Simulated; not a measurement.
## Al2O3: 9 runs along one coordinate

System: Al2O3 (10 atoms in the cell).
Method: DFT r2SCAN, scalar-relativistic, plane waves, PAW, no spin polarisation.

The 9 runs differ only in the geometry, by a strain of the cell at fixed fractional positions. Against run 5, the strain is εyy = −0.01 η, εyz = η and εzz = −0.01 η. The structure derives from an entry of the Crystallography Open Database.

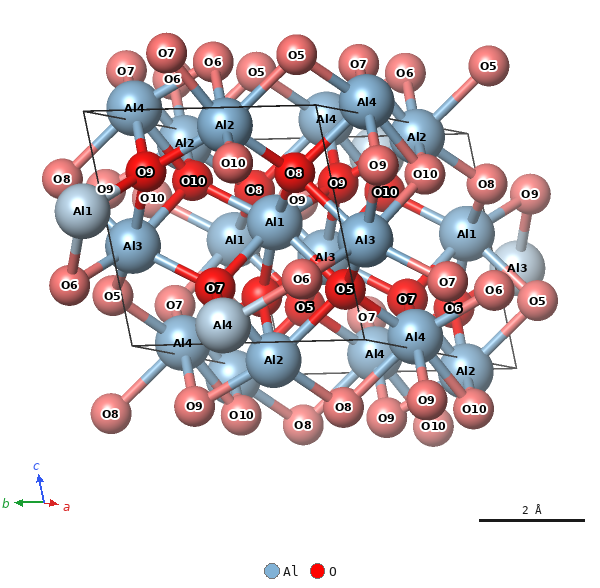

Figure 1. The structure of run 5 (ball-and-stick view of the cell 2 times as large as that of the calculation, set on its symmetry axes, seen at an oblique angle; neighbours outside the cell are drawn fainter; atoms are numbered from 1 in the order of the input). An atom can appear more than once, as a periodic image.

**Input of run 5**
```yaml
crystal:
  lattice:
    - [2.3795714516, 1.4279916658, 4.3488088907]
    - [-2.3795714516, 1.4279916658, 4.3488088907]
    - [0.0, -2.6935469886, 4.2972896575]
  atoms:
    - { symbol: Al, position: [0.8519165699, 0.8519165699, 0.8519165699] }
    - { symbol: Al, position: [0.6480834301, 0.6480834301, 0.6480834301] }
    - { symbol: Al, position: [0.1480834301, 0.1480834301, 0.1480834301] }
    - { symbol: Al, position: [0.3519165699, 0.3519165699, 0.3519165699] }
    - { symbol: O, position: [0.0563854984, 0.4436145016, 0.75] }
    - { symbol: O, position: [0.75, 0.0563854984, 0.4436145016] }
    - { symbol: O, position: [0.4436145016, 0.75, 0.0563854984] }
    - { symbol: O, position: [0.9436145016, 0.5563854984, 0.25] }
    - { symbol: O, position: [0.25, 0.9436145016, 0.5563854984] }
    - { symbol: O, position: [0.5563854984, 0.25, 0.9436145016] }
basis:
  ecutwfc: 500
kpoints:
  mp_grid: { grid: [6, 6, 6] }
hamiltonian:
  xc: r2scan
scf:
  occupations: { method: gaussian, width: 0.05 }
output:
  forces: true
  stress: true
  eigenvalues: true
```

Command:
```bash
dft run input.yaml --threads 2 --pin off --max-ram 5120MiB --backend cpu --events-out ev --progress --plain --runs-dir out
```

Lattice vectors (Å) and fractional positions of run 5:
```
   2.379571    1.427992    4.348809
  -2.379571    1.427992    4.348809
   0.000000   -2.693547    4.297290
Al  0.851917  0.851917  0.851917
Al  0.648083  0.648083  0.648083
Al  0.148083  0.148083  0.148083
Al  0.351917  0.351917  0.351917
O   0.056385  0.443615  0.750000
O   0.750000  0.056385  0.443615
O   0.443615  0.750000  0.056385
O   0.943615  0.556385  0.250000
O   0.250000  0.943615  0.556385
O   0.556385  0.250000  0.943615
```

Run 3 differs from it as follows:
```diff
-    - [2.3795714516, 1.4279916658, 4.3488088907]
-    - [-2.3795714516, 1.4279916658, 4.3488088907]
-    - [0.0, -2.6935469886, 4.2972896575]
+    - [2.3795714516, 1.2655553228, 4.2972896576]
+    - [-2.3795714516, 1.2655553228, 4.2972896576]
+    - [0.0, -2.8559833316, 4.4003281239]
```

**Results, with one run withheld**

```tsv
run	strain parameter η (%)	free energy per atom, from the lowest run given (meV)	pressure (GPa)	gap on the mesh (eV)
1	−6.2510	42.18	2.81	6.95
2	−5.0008	22.31	1.56	7.03
3	−3.7506	?	?	?
4	−2.5004	0.02	0.15	7.12
5	0.0000	0.00	0.15	7.12
6	1.2502	8.20	0.68	7.09
7	2.5004	21.89	1.56	7.04
8	3.1255	30.83	2.13	7.01
9	3.7506	41.19	2.80	6.97
```

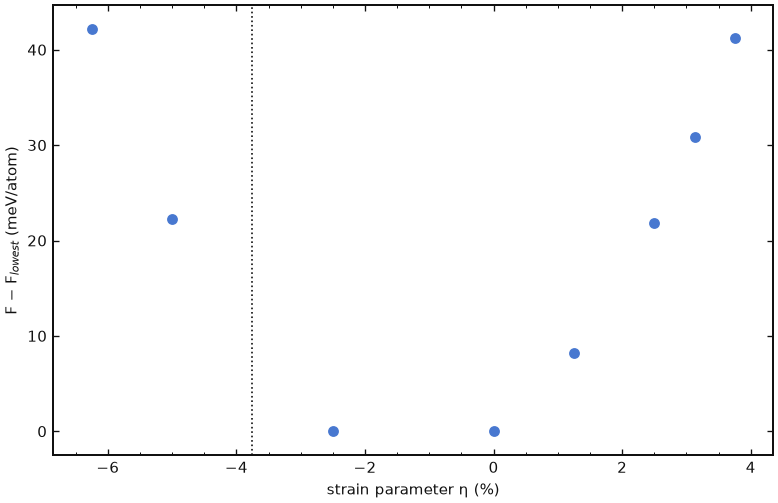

Figure 2. Free energy per atom of the runs given; the dotted line marks run 3.

Fit the runs given and predict run 3.

A cubic polynomial in the coordinate, fitted to the 8 runs given, misses them by at most 0.10 meV per atom. With x = η + 0.3907, it reads F = −1.5134 + 3.0386 x + 1.7677 x² − 0.0036844 x³ (meV per atom). At run 3 it gives 8.37 meV per atom, and the run itself gives 8.32. The fit has its minimum at η = −1.2479 %. The gap on the mesh lies between 6.95 eV (run 1) and 7.12 eV (run 5); run 3 has 7.08 eV. These are gaps of this functional on this mesh, which can miss the band edges; they aren't the measured gap.

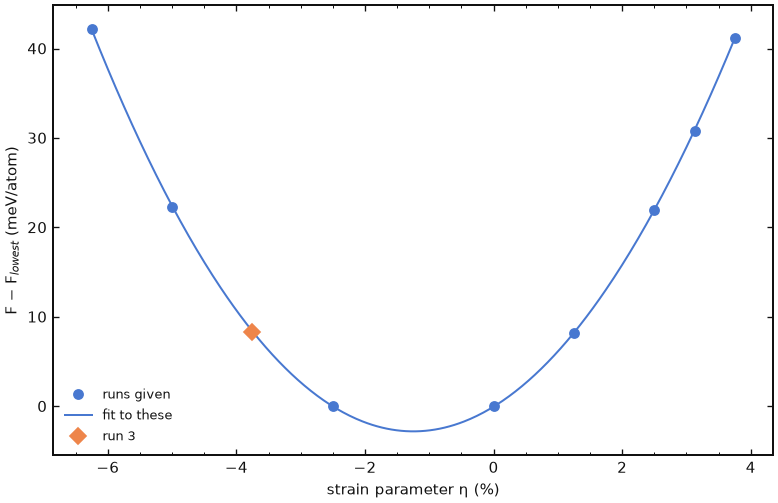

Figure 3. The fit and the withheld run.

**Output, shortened to warnings, some set-up lines, iterations and results (run 3)**
```
Basis set: ecut = 500 eV, 2161 PW (Γ), exchange–correlation on 160×160×160 points (64 copies of the dense FFT grid, shifted against one another)
Symmetry: 4 space group operations
k-points: 68 of 216
Initial density: superposition of atomic densities (neutral atoms: chi_scale 0, normalization atom), corrected by the library's trained network
[...]
SCF iter   1: F=—  HF=-5589.996904 eV  |F-HF|=—  |Δ(HF+E_count)|=         —  Δρ=8.07e-3  dr2=5.20e-2  dr2_τ=6.33e-1  ethr=1.77e-3  ⟨swp⟩=8.0  Hψ=12929  notcnv=0  defer=47
SCF iter   2: F=—  HF=-5590.516358 eV  |F-HF|=—  |Δ(HF+E_count)|=   5.19e-1  Δρ=5.10e-3  dr2=1.01e-2  dr2_τ=1.34e-3  ethr=1.08e-4  ⟨swp⟩=3.0  Hψ=5318  notcnv=0  defer=257
SCF iter   3: F=—  HF=-5590.516038 eV  |F-HF|=—  |Δ(HF+E_count)|=   3.20e-4  Δρ=8.95e-4  dr2=3.21e-4  dr2_τ=1.01e-4  ethr=2.10e-5  ⟨swp⟩=3.0  Hψ=3842  notcnv=0  defer=189
SCF iter   4: F=—  HF=-5590.516071 eV  |F-HF|=—  |Δ(HF+E_count)|=   3.27e-5  Δρ=5.64e-4  dr2=2.09e-4  dr2_τ=2.96e-5  ethr=6.69e-7  ⟨swp⟩=2.0  Hψ=3509  notcnv=0  defer=189
SCF iter   5: F=—  HF=-5590.516011 eV  |F-HF|=—  |Δ(HF+E_count)|=   5.94e-5  Δρ=7.92e-5  dr2=2.36e-6  dr2_τ=4.36e-7  ethr=4.36e-7  ⟨swp⟩=2.0  Hψ=3193  notcnv=0  defer=189
SCF iter   6: F=—  HF=-5590.516012 eV  |F-HF|=—  |Δ(HF+E_count)|=   1.01e-6  Δρ=1.68e-5  dr2=1.11e-7  dr2_τ=1.23e-8  ethr=4.91e-9  ⟨swp⟩=2.0  Hψ=3540  notcnv=0  defer=189
SCF iter   7: F=-5590.516012 eV  HF=-5590.516012 eV  |F-HF|=1.37e-9  |Δ(HF+E_count)|=   4.15e-8  Δρ=3.03e-6  dr2=6.26e-9  dr2_τ=3.44e-10  ethr=2.08e-10  ⟨swp⟩=11.2  Hψ=10365  …
SCF 1 converged in 7 iterations: F = -5590.516012 eV  dr2 = 6.26e-9
SCF converged after 7 iterations
Free energy (F): -5590.516012 eV
Harris-Foulkes:  -5590.516012 eV  (|F-HF|=1.37e-9)
Internal energy: -5590.516012 eV  (E = F + TS)
E sigma→0 (E₀):  -5590.516012 eV
Fermi energy:    10.928725 eV
--- Per-component energies (eV) ---
  E_band       = 34.674185
  E_kinetic    = 1193.457678
  E_local      = -1987.897897  (includes V_loc(G=0)·N_el)
  E_nonlocal   = 318.524399
  E_hartree    = 741.754109
  E_xc         = -601.536471
  E_vxc        = -779.128727  (∫ρ·V_xc dr)
  E_paw        = -2856.801931  (= ΣΔE_a)
  E_vpaw       = -241.012221  (= ΣTr[D̂ρ^β])
  E_aug_tail   = 0.006211  (compensation charges beyond the density's cutoff)
  E_vtau       = 47.219865  (kinetic-family band-sum trace: ∫τ·v_τ [+ j·A + Jᵃ·Aᵃ] dr)
  E_ewald      = -2397.590033
  E_core_change = -0.432078  (= ΣΔE_core)
  E_smearing   = -0.000000  (= −TS)
  E_closure    = -0.000000  (closes the sum)
  Σ components = -5590.516012   (vs F -5590.516012, Δ=0.00e0)
--- Forces (eV/Å), atoms counted from 1 ---
  atom   1  Al     0.04648202    -0.31615932     0.00748794
  atom   2  Al     0.04648202     0.31615932    -0.00748794
  atom   3  Al    -0.04648202     0.31615932    -0.00748794
  atom   4  Al    -0.04648202    -0.31615932     0.00748794
  atom   5  O      0.10092706     0.00000000     0.00000000
  atom   6  O     -0.11313793    -0.12082978    -0.11855200
  atom   7  O     -0.11313793     0.12082978     0.11855200
  atom   8  O     -0.10092706     0.00000000     0.00000000
  atom   9  O      0.11313793     0.12082978     0.11855200
  atom  10  O      0.11313793    -0.12082978    -0.11855200
  max |Σ_I F_I| component: 0.00e0 eV/Å
--- Stress (GPa, compression-positive) ---
        0.712038       0.000000       0.000000
        0.000000       0.456542       8.372285
        0.000000       8.372256       0.871165
  P = ⅓ Tr σ = 0.6799 GPa (6.799 kbar)
```

Time and hardware: 9 timed runs behind this (r2SCAN single point; inputs of 10 atoms) took 4.7 to 5.3 s of wall time each (median 5 s), on 2 threads of AMD EPYC 9R45 (Zen 5). The hosts were shared with other jobs. The program was a development build.
